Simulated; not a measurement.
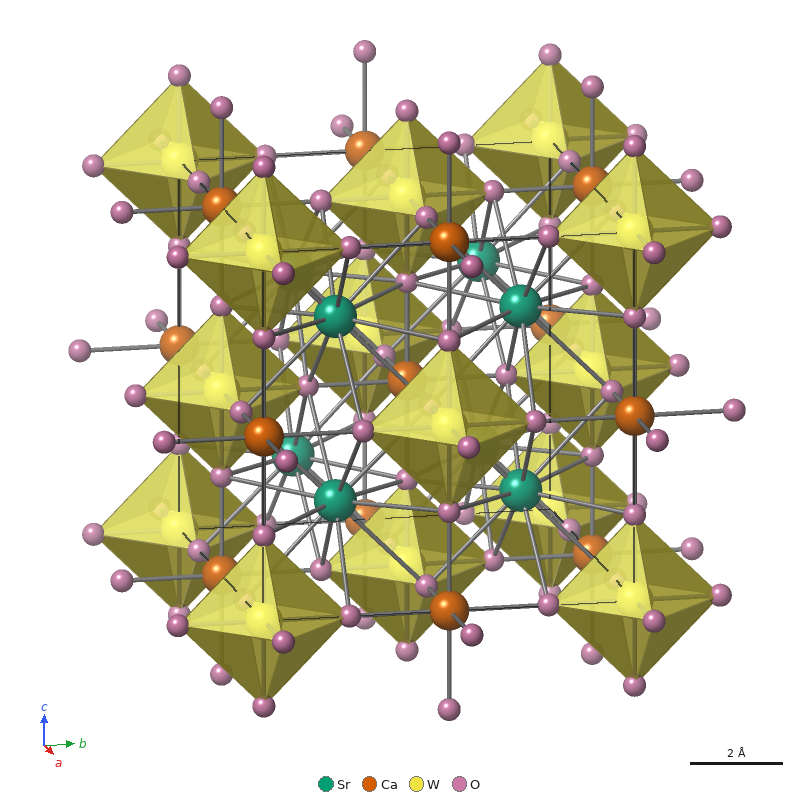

A polyhedral rendering, viewed slightly off an axis. The wireframe shows the conventional unit cell. A few atoms beyond the faces are included.

The composition is Sr₂CaWO₆.

Q: Identify the structure type.

A: Double perovskite (elpasolite, K₂NaAlF₆ type).

Q: What lies around Ca?

A: Each Ca has six O in an octahedral arrangement at about 2.2 Å.

Q: How many neighbours does O have, and of what kind?

A: Four Sr, one W and one Ca in a distorted octahedral arrangement (about 3.0 Å to Sr, 1.9 Å to W, 2.2 Å to Ca).

Q: What kind of network do the bonds form?

A: With all bonds counted the structure is a three-dimensional framework. Leaving out the bonds to Ca and Sr, what remains is separate WO6 groups.

Q: State the type of polyhedra and their mode of sharing.

A: The polyhedra are WO6 octahedra; they share no atoms with one another.

Origin of the cell: a structure listed in the Materials Project. The geometry comes from a coarse first relaxation with DFT PBE, scalar-relativistic, plane waves, PAW.

Timing: the PBE cell relaxation behind this (10 atoms in its input) took 21 s (wall time) on one thread of Arm Neoverse V1, with a peak memory of 0.41 GiB. The host was shared, so the time is rough. The program was a development build.
